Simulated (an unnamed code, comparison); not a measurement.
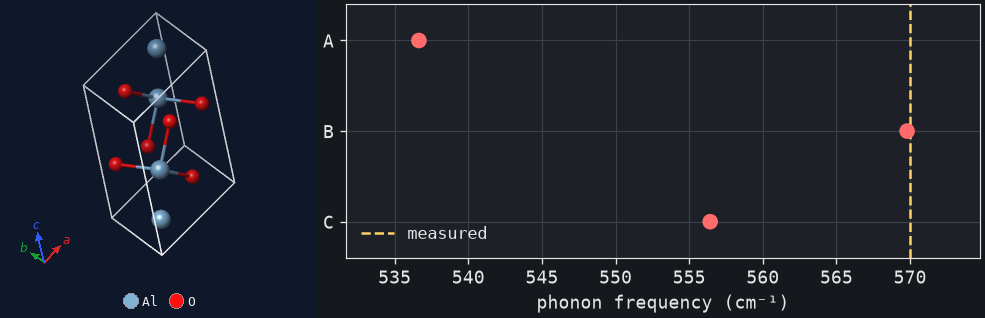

The plot gives the computed phonon frequency (Eu no.3) by several levels of theory beside the measured value for Al₂O₃ (corundum), space group R-3c (No. 167). The labels are replaced by letters. In alphabetical order the cases are: PBE; PBEsol; r2SCAN. The cell is drawn beside the plot.

Cell as given: a = 5.130 Å, b = 5.130 Å, c = 5.130 Å, α = 55.29°, β = 55.29°, γ = 55.29°; 10 atoms.

Computed with the unnamed code: density functional and related methods for the ideal system with static nuclei, beside a published experiment.

The measurement: infrared reflectance with oscillator fit; bare r-plane substrate.

Q: Which letter stands for which level of theory?

A: A: PBE (536.6 cm⁻¹); B: r2SCAN (569.8 cm⁻¹); C: PBEsol (556.4 cm⁻¹).

Note: about the measurement: oscillator fit to r-plane substrate reflectance at 45° p-polarization; about the measurement and the calculation: same symmetry and rank, transverse mode with dipole perpendicular to c; runs made as convergence tests (coarser mesh, lower cutoff, thinner slab) are left out here.

Notes kept with the whole set of runs made for this paper; some concern runs or levels that aren't shown here:
- Warning in the output of PBE, cutoff lowered to 240 eV gamma on 6×6×6: Warning: basis.ecutwfc = 240 eV is below the records' recommended 420 eV, and the density's cutoff is lower with it unless basis.ecutrho_ratio is high enough to keep the records' density cutoff: compare with a run at a higher cutoff
- Warning in the output of PBE, coarse k mesh gamma on 3×3×3: WARN: field response: ε∞ stands inside a basis, on 4×4×4 points; the force constants stand on the 3×3×3 k-mesh, whose period is 13.34 times the interband length at k = (0.0000, 0.0000, 0.0000), direct gap 5.851 eV, under 14: take them and everything formed from them as unconverged, and compare with a denser kpoints.mp_grid
- The levels marked 'coarse k mesh' or 'cutoff lowered' are unconverged on purpose, to show what the saving costs.
- The runs used are flagged as follows: the cutoff lies below the one recommended for the datasets (PBE, cutoff lowered to 240 eV gamma on 6×6×6); the k mesh is coarse for the response to a field (PBE, coarse k mesh gamma on 3×3×3).

Cost: 14 of the runs behind this (unnamed code) took 4.2 s to 9 min of wall time each (median 36 s), on 1 to 4 threads of various Arm Neoverse and Intel Xeon processors. For example: PBEsol cell relaxation (10 atoms), 6.8 s on 2 threads; r2SCAN cell relaxation (10 atoms), 9.4 s on 4 threads; PBE+D3(BJ) cell relaxation (10 atoms), 12 s on 4 threads; PBE phonon run (3 runs), 83 s to 9 min each on 1 to 2 threads; r2SCAN phonon run, 4.7 min on 4 threads; PBEsol phonon run, 8.9 min on 2 threads. This isn't a like-for-like benchmark. The hosts were shared, so the times are rough. The unnamed code was a development build.
